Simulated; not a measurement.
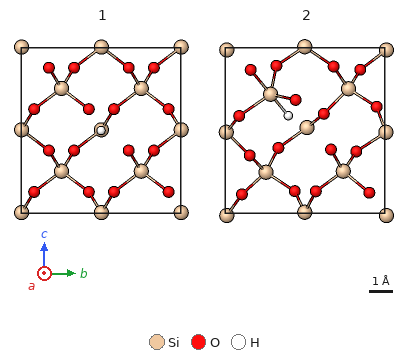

Two geometries of a defect cell of composition Si$_{8}$HO$_{16}$ (cell charge −1), drawn at one scale. One is the start of a relaxation, the other its converged end. The picture is a ball-and-stick view of the cell of the calculation (origin shifted), seen along the a axis.

The calculation used DFT PBE, scalar-relativistic, plane waves, PAW. Set-up: plane-wave cutoff 420 eV; k-point mesh 2 × 2 × 2; occupations gaussian; smearing width 0.02 eV; mesh shifted by (0.5, 0.5, 0.5); no spin polarisation; atoms relaxed in a fixed cell; force threshold 0.02 eV/Å; at most 60 steps.

Which one is relaxed?

Answer. Structure 2 is the relaxed one. Case: H interstitial, charge -1, atoms relaxed. The atom that moves furthest is the H atom (1.23 Å along [1 −1 1]). By element the largest moves are H 1.23 Å, O 0.62 Å, Si 0.43 Å. The cell stays as it was. Near-neighbour distances that change, for instance: H–Si 3.182 → 1.532 Å, O–Si 1.626 → 1.766 Å, O–Si 1.626 → 1.706 Å, O–Si 1.626 → 1.576 Å. New near contacts form, among them: H–Si (3.18 → 1.53 Å). Bond angles that change, for instance: Si–O–Si 146.8° → 167.3°, O–Si–O 108.7° → 88.4°, O–Si–O 111.0° → 90.7°. After 26 accepted moves (27 points after the start) the energy has fallen by 2.037 eV per cell of the calculation. Largest force component: 1.2 eV/Å at the start, 0.02 eV/Å at the end. 1 step only repeated the SCF at the same geometry. The forces were under the threshold at step 6 (counted from 0), but the run went on from there. The run took 2.1 min on 4 threads of AMD EPYC 7B13 (Zen 3), with other jobs on the host, peak memory 0.95 GiB.

Limits of the set-up: the periodic images lie only 7.1 Å apart, so the values are limited by the cell's size; the cell is charged, on a uniform background, and energies carry no finite-size correction.
